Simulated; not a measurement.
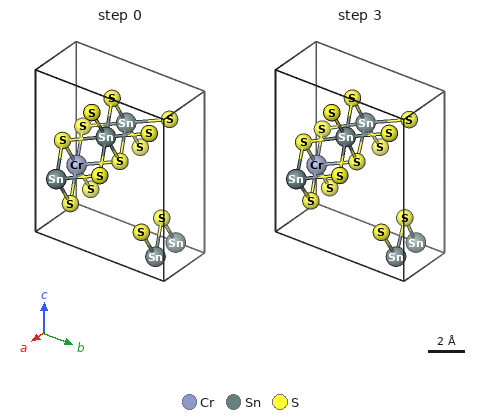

The structure of a defect cell of composition CrSn₅S₁₂ before (left) and after (right) a relaxation, at one scale.

The picture is a ball-and-stick view of the cell of the calculation (origin shifted), seen slightly off an axis.

Case: Cr on a Sn site (a), charge +0, atoms relaxed at the host's cell.

Method: DFT PBE, scalar-relativistic, plane waves, PAW. Set-up: plane-wave cutoff 420 eV; k-point mesh 3 × 3 × 3; occupations gaussian; smearing width 0.01 eV; collinear spin; atoms relaxed in a fixed cell; force threshold 0.025 eV/Å; at most 45 steps.

> Describe what moved and what it gained.

The energy falls by 0.613 eV per cell of the calculation in 2 accepted moves (3 points after the start). The largest force component goes from 0.76 to 0.02 eV/Å. The line search rejected the trial step at point 2 of the run, counted from 0. The largest moves, 0.18 Å, are those of S atoms. By element the largest moves are S 0.18 Å, Sn 0.03 Å. Cr stays in place. The lattice vectors keep their values. Among the contacts that change: Cr–S 2.599 → 2.414 Å, S–Sn 2.599 → 2.615 Å, S–Sn 2.599 → 2.584 Å. Among the angles between lasting bonds that change: S–Sn–S 90.9° → 98.5°, S–Sn–S 89.1° → 81.7°, Cr–S–Sn 90.9° → 94.9°.

Limits of the set-up: the periodic images lie only 7.4 Å apart, so the values are limited by the cell's size.

Cost: the PBE relaxation behind this (18 atoms in its input) took 4.4 min of wall time on 4 threads of Intel Xeon at 2.5 GHz (Skylake/Cascade Lake), with a peak memory of 2 GiB. Launch command: `dft run input.yaml --threads 4 --pin off --max-ram 10240MiB --backend cpu --events-out ev --progress --plain --runs-dir out`. The machine was shared, and the program was a development build.
